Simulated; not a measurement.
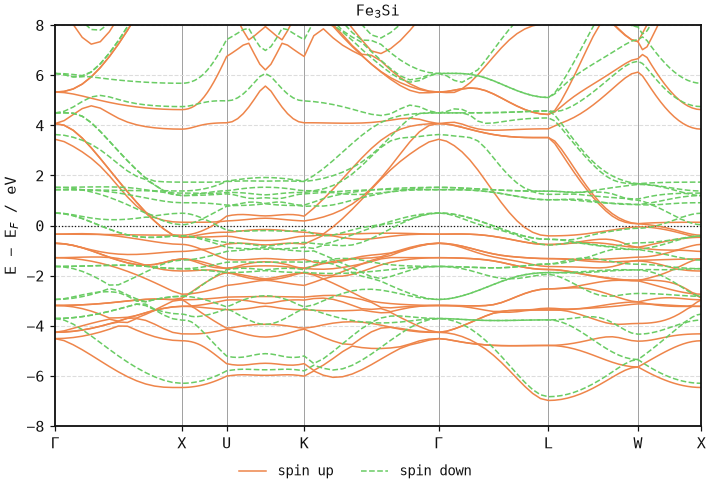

Write a caption that states what the plot shows.

Band structure of Fe$_{3}$Si, space group Fm-3m (No. 225), 4 atoms in the cell. DFT, PBE, all-electron LAPW, scalar-relativistic, spin-polarised, 10×10×10 k mesh, Fermi-Dirac smearing of 0.03 eV. Energies are counted from the Fermi level. The path runs straight from each named point to the next.

A metal: 2 spin-up and 3 spin-down bands cross the Fermi level along this path. At Γ the nearest levels lie 0.34 eV below and 0.50 eV above the Fermi level.

The cell is at −6 GPa in this functional.

The run behind this (4 atoms in its input) needed 4.9 min on one thread of AMD EPYC 7R13 (Zen 3), with a peak memory of 0.82 GiB. The host was shared, and the program was a development build.
